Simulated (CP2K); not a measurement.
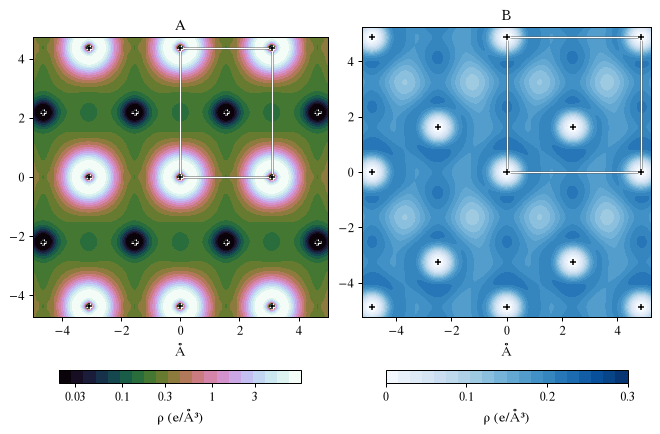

The valence pseudo-density of 2 systems, each on a plane through atoms (crosses mark nuclei in the plane).

Level of theory: Kohn-Sham DFT of a periodic cell, PBEsol, GTH-PBE with UZH-TZVP basis in CP2K.

System 1: Al, the (110) plane of the conventional cell. Space group P-1; a structure from a database of computed crystals, not necessarily the ambient phase; changed on purpose from its base cell (atoms moved at random by about 0.05 A).

System 2: AlPt, the (101̄) plane of the conventional cell. Space group Pm-3m; a cell that goes back to a database of computed crystals (as listed there, or changed since), not necessarily the ambient phase; computed pressure about −5 GPa in this cell.

```xyz
2
Lattice="3.0915 0.0000 0.0000 0.0000 3.0915 0.0000 0.0000 0.0000 3.0915" Properties=species:S:1:pos:R:3 pbc="T T T"
Pt    1.5458    1.5458    1.5458
Al    0.0000    0.0000    0.0000
```

Match each panel to its system.

Panel A is system 2, AlPt: the plane holds Pt and Al. Al–Pt (2.68 Å): ρ at the midpoint is about 0.35 e/Å³. Panel B is system 1, Al: the plane holds Al. Al–Al (2.89 Å): the density is about 0.19 e/Å³ at the midpoint.

Cost: of two timed runs behind this (PBEsol single point; inputs of 2 atoms), the shorter took 48 s of wall time and the longer 70 s, on one thread of Arm Neoverse V1 or Arm Neoverse V2. Launch command of the longer: `OMP_NUM_THREADS=1 cp2k.psmp -i al_scf.inp -o al_scf.out`. The hosts were shared with other jobs, which can slow a run.
